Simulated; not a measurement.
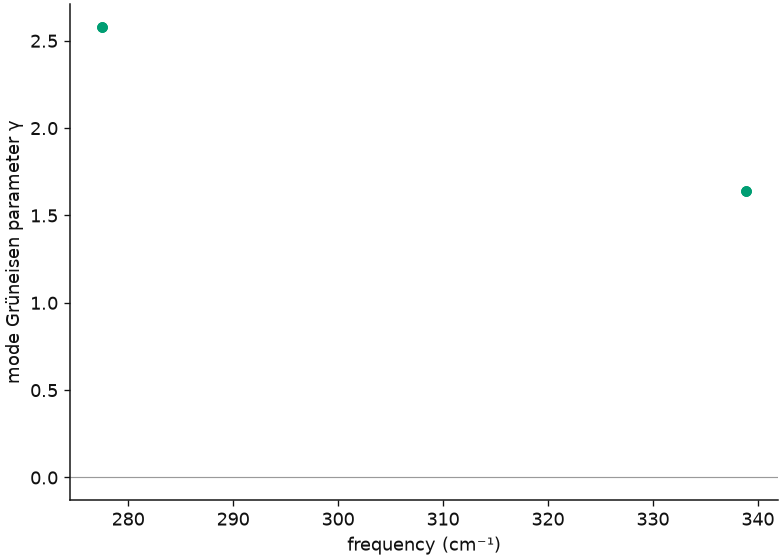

The picture above shows the mode Grüneisen parameters against frequency.

Computed with an electronic-structure code: mode Grüneisen parameters, minus d ln(frequency) over d ln(volume), from cells at 0.98 and 1.02 times the rest volume with shape and atoms relaxed, modes matched by rank; plane waves with PAW datasets, Γ-centred k mesh. Level: LDA, no spin polarisation.

For which of these solids was it computed?
A. Cu, P6_3/mmc (No. 194), 10.9 Å³/atom
B. CaF₂, Fm-3m (No. 225), 12.6 Å³/atom
C. Ag, Im-3m (No. 229), 16.1 Å³/atom

B, CaF₂: modes from 277.5 to 338.9 cm⁻¹. The others give: Ag, modes from 121.7 to 189.7 cm⁻¹; Cu, modes from 114.3 to 271.0 cm⁻¹.

For Ag, limits of the calculation: levels loosely converged; metal sensitive to the k mesh; vibrations at or below zero.

For Cu, limits of the calculation: metal sensitive to the k mesh.

Time and hardware: 18 timed runs behind this took 0.94 s to 1.7 min of wall time each (median 17 s), on one thread of various AMD EPYC, Arm Neoverse and Intel Xeon processors. The hosts were shared, so the times are rough. The program was a development build.
